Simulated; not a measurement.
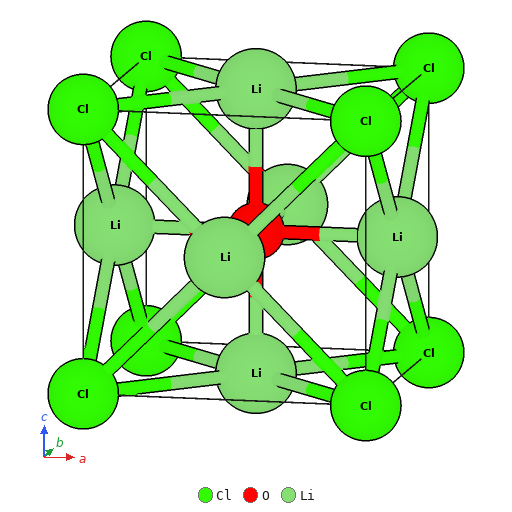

System: Li₃ClO, space group Pm-3m (No. 221). The picture shows the cell.

Structure:
```
CELL_PARAMETERS angstrom
3.90834 0.00000 0.00000
0.00000 3.90834 0.00000
0.00000 0.00000 3.90834
ATOMIC_POSITIONS crystal
Cl 0.00000 0.00000 0.00000
O 0.50000 0.50000 0.50000
Li 0.50000 0.50000 0.00000
Li 0.50000 0.00000 0.50000
Li 0.00000 0.50000 0.50000
```

Calculation: Born effective charges by linear response at the zone centre, in units of the proton charge, Cartesian axes of the given cell; plane-wave DFT, no spin polarisation. Level: PBE.

k mesh 6×6×6; occupations fixed; potentials built-in PAW; wave cutoff 420 eV; density cutoff 1680 eV; program settings xc grid level 2, xc grid task field_response.

Describe the result: the mean Born effective charge of each atom. The cases: Cl; O; Li 1; Li 2; Li 3.

The largest in size is that of O, −2.00 e, and the charges add up to 0.00 e. The diagonal components of each atom differ by at most 0.12 e.

```
atom  mean Born effective charge (e)  Born charge xx (e)  Born charge zz (e)
  Cl                          -1.291              -1.291              -1.291
   O                          -1.997              -1.997              -1.997
Li 1                           1.096               1.135               1.018
Li 2                           1.096               1.135               1.135
Li 3                           1.096               1.018               1.135
```

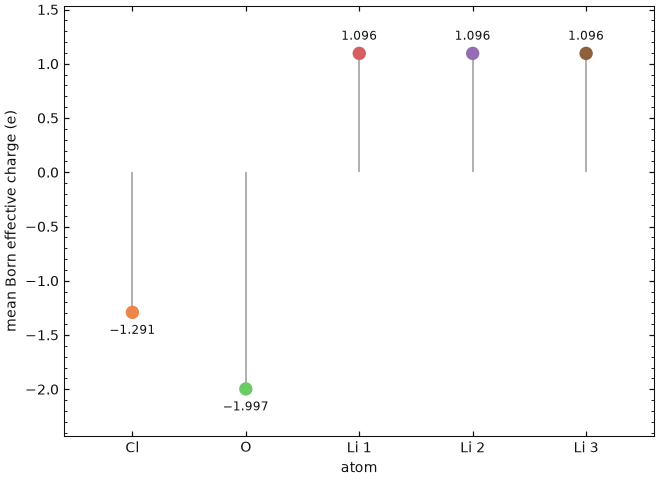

Time and hardware: a run of the calculation behind this (5 atoms in its input) took 13 s of wall time on one thread of Intel Xeon at 2.3 GHz, with a peak memory of 0.47 GiB. Command: `dft run input.yaml --threads 1 --pin off --max-ram 3584MiB --backend cpu --events-out ev --progress --plain --runs-dir out`. The host was shared with other jobs. The program was a development build.
